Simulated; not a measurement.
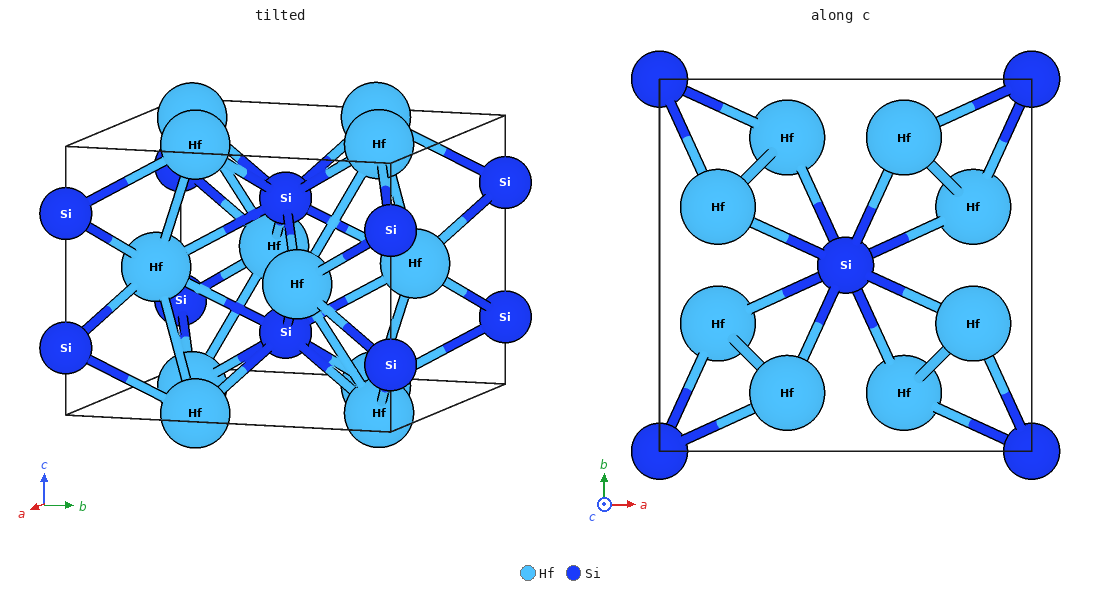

An orthographic ball-and-stick view of the structure, slightly off an axis and along the c axis. Atoms at the boundary of the conventional unit cell (the box) are drawn once for each face, edge or corner they touch.

Hf2Si, space group I4/mcm (No. 140), a = 6.584 Å, b = 6.584 Å, c = 5.193 Å, α = 90.00°, β = 90.00°, γ = 90.00°. It goes back to a structure listed in the Materials Project. Earlier steps of the study may have refined or changed the cell and positions. It was the input of a calculation with the program.

This one geometry was computed with an electronic-structure code (DFT, plane waves, PAW) at three levels of theory: PBE, r2SCAN and PBE with spin-orbit coupling.

### Which level gives the highest pressure at this volume, and what does that say about its equilibrium volume?

Highest: PBE (0.0 GPa) and PBE with spin-orbit coupling (-0.3 GPa), which points to the largest equilibrium volume. Lowest, with the smallest volume: r2SCAN (-1.8 GPa). Levels within 0.5 GPa of each other can't be told apart.

### How does the band gap change with the level of theory?

All levels give a metal.

### Collect the results in a table.

| level | cutoff (eV) | k-mesh of the run's cell | gap (eV) | pressure (GPa) |
| --- | --- | --- | --- | --- |
| PBE | 420 | 10×10×10 | metal | 0.0 |
| r2SCAN | 500 | 10×10×10 | metal | -1.8 |
| PBE with spin-orbit coupling | 420 | 10×10×10 | metal | -0.3 |

Gaps are taken on the k-mesh, the band path or extra points of each run.

Wall-clock times with 6 atoms in the input: PBE single point, 60 s; r2SCAN single point, 1.7 min; PBE single point with spin-orbit coupling, 4.1 min. They ran on one thread of AMD EPYC 9R45 (Zen 5). Launch command: `dft run input.yaml --threads 1 --pin off --max-ram 2560MiB --backend cpu --events-out ev --progress --plain --runs-dir out`. Each time covers all that its run computed. The hosts were shared, so the times are rough. The program was a development build.
